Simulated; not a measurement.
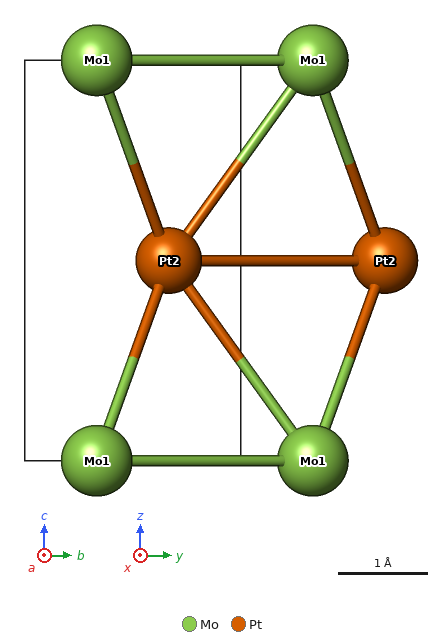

Energy scan for solid MoPt (P-6m2), in which the ratio of the cell's length along z to its lengths across, counted as 1 for the reference, is changed at fixed volume (a c/a path), with the atoms kept at their fractional coordinates. x, y and z are the Cartesian axes of the input. The picture shows the reference cell. The picture is a ball-and-stick view of the cell of the calculation, repeated 2 × 2 × 1 with one cell outlined, seen along the a axis.

These are results of DFT PBE, scalar-relativistic, plane waves, PAW, not measurements. Settings: plane-wave cutoff 420 eV; k-point mesh 21 × 21 × 12; occupations gaussian; smearing width 0.15 eV; no spin polarisation. Energies (free energies at the smearing named) are counted from the cell as listed in its source, which wasn't relaxed.

```
Mo Pt
1.0
     2.82147    0.00000    0.00000
    -1.41074    2.44347    0.00000
     0.00000    0.00000    4.52709
Mo Pt
1 1
Direct
  0.66667 0.33333 0.00000
  0.33333 0.66667 0.50000
```

> Give the energy at each point (the relative ratio: 0.85, 0.92, 0.96, 1.00, 1.05, 1.10, 1.20).

```csv
axial ratio over its reference value,E − E(ref) (meV/atom)
0.85,225.2
0.92,72.9
0.96,21.0
1.00,0.0
1.05,16.8
1.10,74.2
1.20,274.6
```

The lowest computed point lies at the relative ratio 1.00 (0.0 meV/atom). The unrelaxed reference is under a pressure of −1.8 GPa. The distortion keeps the space group P-6m2. At the relative ratio 1.20 the cell of the drawing goes a 2.821 → 2.655 Å, b 2.821 → 2.655 Å, c 4.527 → 5.112 Å.

Cost: 7 of the runs behind this (PBE single point; inputs of 2 atoms) took 12 to 14 s of wall time each (median 13 s), on one thread (processor not recorded). The program was a development build.
